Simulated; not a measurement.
## Single-point calculation, with input and output: HfO2 (part 2 of 2)

The same run, continued: HfO2 (slab, 36 atoms in the cell); DFT PBE+D3(BJ), scalar-relativistic, plane waves, PAW, no spin polarisation; cutoff 420 eV, 3×3×1 k-mesh, Gaussian smearing of 0.05 eV. The structure derives from an entry of the Crystallography Open Database. It belongs to a series of runs on one base structure; here: the slab at its places in the relaxed adsorbed structure.

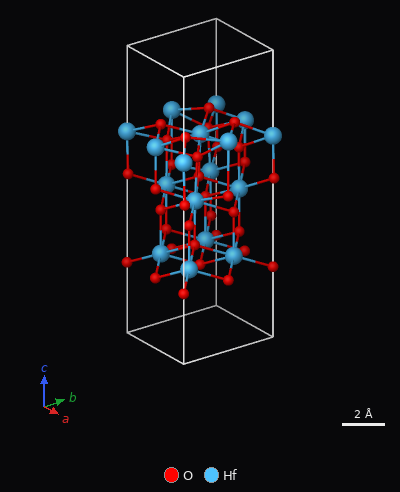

*The structure (ball-and-stick view of the cell of the calculation, with the vacuum cut short, seen slightly off an axis).*

What the program printed, continued:
```
  k-point 0: bands = ["-60.7484", "-59.5840", "-59.5790", "-59.5537", "-59.3580", "-59.2064", "-59.2006", "-59.1990", "-59.1987", "-59.1858", ... 64 levels left out ..., "-10.7205", "-10.6669", "-10.6667", "-10.6006", "-10.5837", "-9.4986", "-9.4975", "-9.4907", "-9.4901", "-9.4852", "-9.4797", "-9.4745", "-9.4724", "-9.4686", "-9.4661", "-9.4588", "-9.4545", "-9.4506", "-9.4413", "-9.4350", "-9.4265", "-9.4248", "-9.4155", "-9.4076", "-9.3939", "-9.3518", "-9.2456", "-9.2454", "-9.2267",
      "-9.2267", "-9.2028", "-9.2022", "-9.1778", "-9.1359", "-9.1358", "-9.1320", "-9.1270", "-9.1222", "-9.1220", "-9.1201", "-9.1198", "-9.1198", "-9.1016", "-9.1013", "-9.0903", "-9.0888", "-9.0829", "-9.0829", "-9.0811", "-9.0779", "-9.0747", "-9.0686", "-9.0672", "-9.0633", "-9.0626", "-9.0596", "-9.0550", "-9.0545", "-9.0533", "-9.0511", "-9.0443", "-9.0436", "-9.0414", "-9.0392", "-9.0382", "-9.0365", "-9.0342", "-9.0313", "-9.0306",
      "-9.0274", "-9.0231", "-9.0221", "-9.0215", "-9.0182", "-9.0050", "-9.0050", "-8.9869", "-8.9744", "-8.9743", "-8.9382", "-8.9336", "-8.8617", "-4.2918", "-4.2705", "-4.2691", "-3.4265", "-3.4235", "-3.2066", "-3.1103", "-3.1088", "-3.0527", "-2.8243", "-2.8171", "-2.6201", "-2.5088", "-2.5066", "-2.4802", "-2.4354", "-2.4318", "-2.3836", "-2.3835", "-2.0453", "-2.0401", "-1.9517", "-1.9139", "-1.9126", "-1.9044", "-1.7396", "-1.6827",
      "-1.6779", "-1.5455", "-1.1514", "-1.0680", "-1.0660", "-1.0014", "-0.8364", "-0.7892", "-0.7883", "-0.4266", "-0.3621", "-0.3533", "-0.1680", "-0.1486", "-0.1333", "-0.1322", "-0.1303", "-0.1203", "-0.0532", "0.0154", "0.0296", "0.0420", "0.0582", "0.0675", "0.1838", "0.2174", "0.2972", "0.3147", "0.3436", "0.3467", "0.4711", "0.6238", "0.6815", "0.6972", "0.7585", "0.7966", "0.8287", "1.0256", "1.0824", "1.2038",
      "1.3349", "1.3372", "1.6500", "1.6687", "1.6706", "4.3446", "4.9870", "5.0063", "5.7187", "5.7393", "5.9147", "5.9319", "5.9547", "6.1396", "6.1874", "6.1886", "6.3083", "6.3201", "6.3730", "6.3975", "6.4084", "6.4211", "6.4360", "6.4431", "6.5094", "6.7120", "6.7171", "6.7329", "6.8539", "7.1188", "7.1269", "7.1895", "7.2378", "7.2406", "7.2812", "7.3948", "7.3975", "7.4645", "7.9105", "7.9110",
      "7.9734", "8.1613", "8.4837", "8.5293", "8.8085", "8.8173", "9.0015", "9.0096", "9.0492", "9.0556", "9.1127"]
  k-point 1: bands = ["-60.7484", "-59.5837", "-59.5790", "-59.5539", "-59.3580", "-59.2049", "-59.2008", "-59.1994", "-59.1990", "-59.1863", ... 64 levels left out ..., "-10.7204", "-10.6678", "-10.6675", "-10.6010", "-10.5851", "-9.4985", "-9.4974", "-9.4899", "-9.4896", "-9.4846", "-9.4784", "-9.4742", "-9.4717", "-9.4665", "-9.4637", "-9.4609", "-9.4548", "-9.4488", "-9.4402", "-9.4378", "-9.4324", "-9.4251", "-9.4181", "-9.4011", "-9.3969", "-9.3716", "-9.2461", "-9.2450", "-9.2269",
      "-9.2267", "-9.2026", "-9.2017", "-9.1784", "-9.1349", "-9.1325", "-9.1300", "-9.1259", "-9.1217", "-9.1217", "-9.1198", "-9.1188", "-9.1187", "-9.0995", "-9.0989", "-9.0902", "-9.0857", "-9.0851", "-9.0830", "-9.0774", "-9.0757", "-9.0754", "-9.0694", "-9.0674", "-9.0650", "-9.0602", "-9.0593", "-9.0568", "-9.0550", "-9.0540", "-9.0499", "-9.0480", "-9.0434", "-9.0431", "-9.0413", "-9.0389", "-9.0384", "-9.0335", "-9.0311", "-9.0310",
      "-9.0294", "-9.0261", "-9.0242", "-9.0199", "-9.0149", "-9.0066", "-9.0061", "-8.9934", "-8.9800", "-8.9783", "-8.9557", "-8.9357", "-8.8984", "-3.8953", "-3.8468", "-3.7492", "-3.2226", "-3.1782", "-3.0726", "-3.0048", "-2.9865", "-2.9772", "-2.8441", "-2.7786", "-2.7445", "-2.6770", "-2.6143", "-2.5737", "-2.5105", "-2.4537", "-2.2256", "-2.1763", "-2.1164", "-2.0874", "-2.0786", "-2.0381", "-1.9234", "-1.8740", "-1.8430", "-1.7638",
      "-1.7366", "-1.5658", "-1.3268", "-1.2519", "-1.2006", "-1.1847", "-0.9911", "-0.9225", "-0.8938", "-0.7955", "-0.6885", "-0.6439", "-0.5993", "-0.5182", "-0.3760", "-0.3069", "-0.2997", "-0.1861", "-0.1580", "-0.0754", "-0.0477", "0.0286", "0.1153", "0.1634", "0.3098", "0.3100", "0.3990", "0.4539", "0.5235", "0.5477", "0.6047", "0.6076", "0.7510", "0.8032", "0.8671", "0.9148", "0.9685", "1.0021", "1.0926", "1.1516",
      "1.2685", "1.2961", "1.5079", "1.5858", "1.6256", "4.4420", "5.0626", "5.1568", "5.9229", "5.9794", "6.0306", "6.0974", "6.1273", "6.2100", "6.2122", "6.3054", "6.3367", "6.4052", "6.4404", "6.4748", "6.4957", "6.6059", "6.6225", "6.7035", "6.7366", "6.7806", "6.7807", "6.8142", "6.9554", "7.0473", "7.0554", "7.1169", "7.1807", "7.2143", "7.3051", "7.4557", "7.4927", "7.6578", "7.9535", "7.9924",
      "8.1452", "8.4605", "8.5309", "8.6609", "8.8241", "8.8707", "8.9050", "9.0042", "9.0337", "9.1000", "9.2142"]
  k-point 2: bands = ["-60.7484", "-59.5827", "-59.5801", "-59.5538", "-59.3580", "-59.2048", "-59.2012", "-59.1997", "-59.1986", "-59.1850", ... 64 levels left out ..., "-10.7204", "-10.6681", "-10.6673", "-10.6010", "-10.5851", "-9.4964", "-9.4952", "-9.4916", "-9.4909", "-9.4831", "-9.4779", "-9.4733", "-9.4704", "-9.4685", "-9.4653", "-9.4616", "-9.4576", "-9.4509", "-9.4404", "-9.4343", "-9.4287", "-9.4269", "-9.4157", "-9.4094", "-9.3962", "-9.3675", "-9.2461", "-9.2449", "-9.2268",
      "-9.2267", "-9.2024", "-9.2019", "-9.1783", "-9.1348", "-9.1326", "-9.1299", "-9.1260", "-9.1219", "-9.1216", "-9.1197", "-9.1188", "-9.1186", "-9.0992", "-9.0990", "-9.0903", "-9.0871", "-9.0858", "-9.0844", "-9.0789", "-9.0770", "-9.0746", "-9.0723", "-9.0669", "-9.0626", "-9.0611", "-9.0582", "-9.0568", "-9.0540", "-9.0529", "-9.0488", "-9.0461", "-9.0436", "-9.0430", "-9.0404", "-9.0390", "-9.0361", "-9.0337", "-9.0327", "-9.0301",
      "-9.0273", "-9.0268", "-9.0250", "-9.0242", "-9.0110", "-9.0063", "-9.0060", "-8.9950", "-8.9799", "-8.9783", "-8.9571", "-8.9357", "-8.8986", "-3.9015", "-3.8444", "-3.7488", "-3.2238", "-3.1735", "-3.0748", "-3.0083", "-2.9911", "-2.9677", "-2.8344", "-2.7937", "-2.7530", "-2.6682", "-2.6210", "-2.5775", "-2.5073", "-2.4529", "-2.2383", "-2.1683", "-2.1259", "-2.0774", "-2.0683", "-2.0406", "-1.9277", "-1.8691", "-1.8377", "-1.7617",
      "-1.7460", "-1.5581", "-1.3283", "-1.2542", "-1.2119", "-1.1834", "-0.9726", "-0.9366", "-0.8966", "-0.7880", "-0.6736", "-0.6457", "-0.6127", "-0.5113", "-0.3812", "-0.3175", "-0.2976", "-0.1926", "-0.1634", "-0.0766", "-0.0317", "0.0412", "0.1069", "0.1821", "0.2844", "0.3197", "0.4225", "0.4687", "0.5076", "0.5514", "0.6047", "0.6154", "0.7749", "0.8077", "0.8344", "0.9229", "0.9618", "0.9920", "1.0661", "1.1619",
      "1.2647", "1.3019", "1.5019", "1.5838", "1.6306", "4.4432", "5.0567", "5.1805", "5.9220", "5.9772", "6.0165", "6.0751", "6.1510", "6.1843", "6.2213", "6.3066", "6.3329", "6.4012", "6.4494", "6.4771", "6.4957", "6.6092", "6.6217", "6.7040", "6.7337", "6.7740", "6.7844", "6.8122", "6.9558", "7.0384", "7.0623", "7.1222", "7.1754", "7.2393", "7.3056", "7.4652", "7.4883", "7.6548", "7.9439", "7.9968",
      "8.1500", "8.4571", "8.5336", "8.6560", "8.8303", "8.8778", "8.9136", "9.0078", "9.0386", "9.0818", "9.2078"]
  k-point 3: bands = ["-60.7484", "-59.5826", "-59.5802", "-59.5539", "-59.3580", "-59.2032", "-59.2024", "-59.1999", "-59.1986", "-59.1854", ... 64 levels left out ..., "-10.7203", "-10.6682", "-10.6680", "-10.6012", "-10.5858", "-9.4963", "-9.4951", "-9.4912", "-9.4907", "-9.4823", "-9.4783", "-9.4729", "-9.4706", "-9.4659", "-9.4651", "-9.4610", "-9.4595", "-9.4506", "-9.4391", "-9.4357", "-9.4314", "-9.4254", "-9.4194", "-9.4025", "-9.3976", "-9.3802", "-9.2463", "-9.2447", "-9.2269",
      "-9.2268", "-9.2023", "-9.2017", "-9.1785", "-9.1339", "-9.1314", "-9.1289", "-9.1246", "-9.1219", "-9.1218", "-9.1198", "-9.1188", "-9.1178", "-9.0957", "-9.0949", "-9.0944", "-9.0910", "-9.0838", "-9.0808", "-9.0795", "-9.0779", "-9.0728", "-9.0705", "-9.0673", "-9.0631", "-9.0621", "-9.0600", "-9.0584", "-9.0528", "-9.0523", "-9.0505", "-9.0465", "-9.0448", "-9.0443", "-9.0426", "-9.0413", "-9.0350", "-9.0335", "-9.0331", "-9.0323",
      "-9.0297", "-9.0260", "-9.0243", "-9.0121", "-9.0094", "-9.0074", "-9.0033", "-8.9962", "-8.9841", "-8.9812", "-8.9766", "-8.9367", "-8.9150", "-3.4121", "-3.3463", "-3.3256", "-3.2550", "-3.1433", "-3.1312", "-2.9924", "-2.9691", "-2.9601", "-2.9291", "-2.8870", "-2.8612", "-2.7780", "-2.7436", "-2.6758", "-2.5474", "-2.2962", "-2.2578", "-2.2092", "-2.1182", "-2.0709", "-2.0322", "-1.9889", "-1.9115", "-1.8364", "-1.6852", "-1.6414",
      "-1.6236", "-1.5821", "-1.5641", "-1.5140", "-1.3703", "-1.3664", "-1.2853", "-1.1593", "-1.1080", "-0.8400", "-0.8163", "-0.7449", "-0.6665", "-0.6009", "-0.5648", "-0.5357", "-0.3259", "-0.1933", "-0.1428", "-0.0503", "0.0745", "0.0938", "0.1069", "0.1865", "0.1994", "0.3059", "0.4865", "0.5069", "0.6027", "0.6274", "0.6983", "0.7772", "0.8293", "0.8569", "0.8758", "0.9455", "0.9540", "1.1063", "1.1499", "1.1805",
      "1.1973", "1.3245", "1.4051", "1.4106", "1.4590", "4.4884", "5.1495", "5.2063", "6.0668", "6.0993", "6.1156", "6.1649", "6.2145", "6.2286", "6.2455", "6.3328", "6.4159", "6.5073", "6.5343", "6.5810", "6.6018", "6.6548", "6.7001", "6.7058", "6.7394", "6.8036", "6.8509", "6.8882", "6.8928", "6.8966", "7.0098", "7.1301", "7.2579", "7.2637", "7.3008", "7.4051", "7.4445", "7.7813", "8.1305", "8.1915",
      "8.2697", "8.3268", "8.5830", "8.6914", "8.9152", "8.9457", "9.0102", "9.0699", "9.0835", "9.0936", "9.2139"]
```

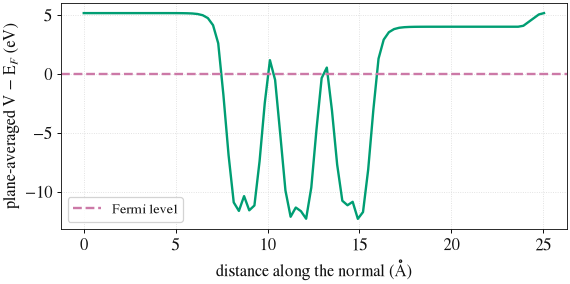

*Plane average of the electrostatic potential energy of an electron across the cell, from the Fermi level.*

The vacuum level lies 4.01 eV above the Fermi level on the upper side and 5.17 eV on the lower.

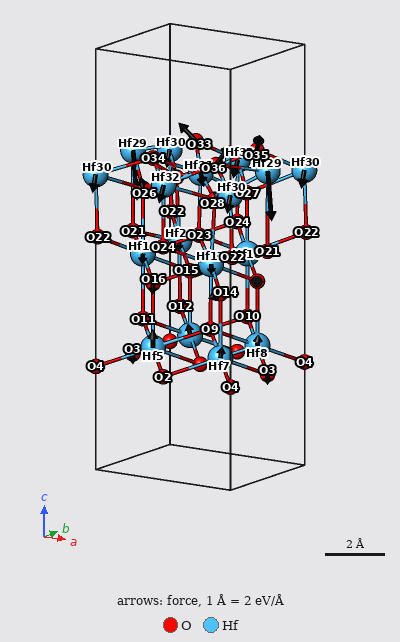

*Forces on the atoms as black arrows (ball-and-stick view of the cell of the calculation, with the vacuum cut short, seen slightly off an axis; atoms are numbered from 1 in the order of the input); the smallest are left out.*

The largest act on Hf29 (3.48 eV/Å); O36 (1.78 eV/Å); O33, O35 (1.75 eV/Å); Hf30, Hf32 (1.31 eV/Å), among others. The geometry is not a stationary point of this energy.

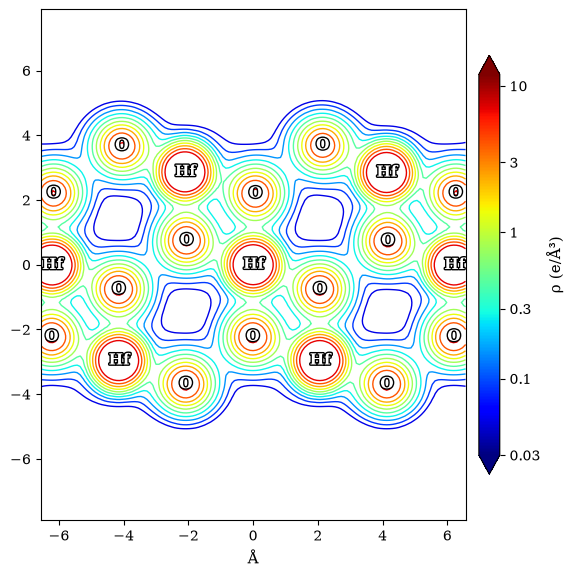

*Valence charge density (pseudo) on the (110) plane of the calculation cell, a cut from vacuum to vacuum.*

Hf–O (2.12 Å): ρ is about 0.72 e/Å³ halfway. Hf–O (2.20 Å): ρ is about 0.58 e/Å³ halfway. Hf–O (2.22 Å): ρ is about 0.54 e/Å³ halfway. Hf–O (2.28 Å): the density is about 0.46 e/Å³ at the midpoint. Hf–O (2.28 Å): ρ is about 0.46 e/Å³ halfway. The density dies away to nearly zero in the vacuum. In a PAW calculation such maps are meaningful between the atoms, not at the nuclei.

Results in brief:

| quantity | value |
| --- | --- |
| outcome | converged |
| electrons treated | 456 |
| free energy | −202337.3466 eV |
| vacuum level above the Fermi level, top face | 4.01 eV |
| vacuum level above the Fermi level, bottom face | 5.17 eV |
| Fermi energy | 3.008 eV |
| gap on the k-point mesh | 2.67 eV |
| vacuum level above the Fermi level (upper face) | 4.01 eV |
| largest force (length of the vector) | 3.480 eV/Å |
| wall time | 14 s (CPU time 1.8 min) |
| peak memory | 5 GiB |

Spin–orbit coupling is left out, which matters for Hf.

Hardware: 8 threads of Intel Xeon 6975P-C (Granite Rapids). The host was shared with other jobs. The program was a development build.
